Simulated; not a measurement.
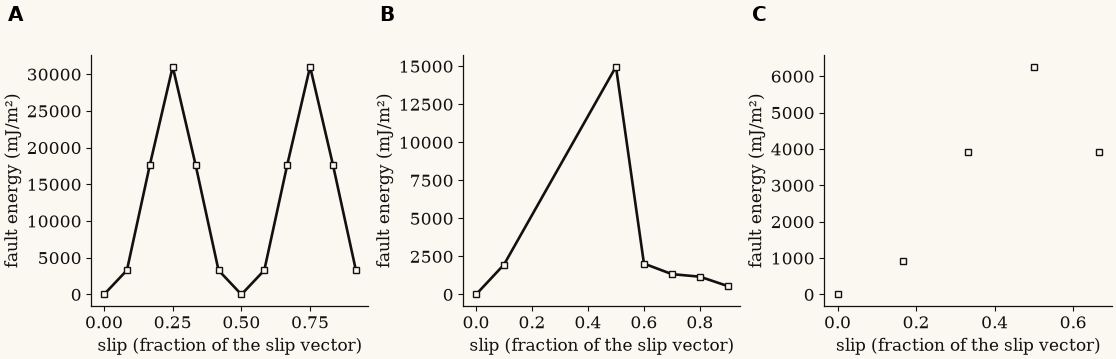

Each panel shows the fault energy against slip for one of these solids: AlGa₃N₄, P-43m (No. 215), 11.1 Å³/atom; Ge, I4_1/amd (No. 141), 18.4 Å³/atom; SnO, P4/nmm (No. 129), 17.5 Å³/atom.

Computed with an electronic-structure code: rigid slide of a crystal across a plane by tilting cell vector c, one fault a cell, unrelaxed, by plane-wave density functional theory with PAW datasets, free energies less that of the undisturbed cell; scalar-relativistic. Level: PBEsol, no spin polarisation.

Match the panels to the solids.

Answer. A is AlGa₃N₄ (fault energy from −4.0 mJ/m² to 31032.1 mJ/m²); B is SnO (fault energy from 0.0 mJ/m² to 14971.8 mJ/m²); C is Ge (fault energy from 0.0 mJ/m² to 6263.4 mJ/m²).

For AlGa₃N₄, limits of the calculation: atoms far too close at some points of the scan; odd k mesh can miss points on the zone edge.

For SnO, limits of the calculation: atoms far too close at some points of the scan; reference crystal is not relaxed.

Run times: 19 of the runs behind this (PBEsol single point; inputs of 8 to 16 atoms) took 14 s to 3.7 min of wall time each (median 2.5 min), on 2 threads of Arm Neoverse V1 or Arm Neoverse V2. The hosts were shared, and the program was a development build.
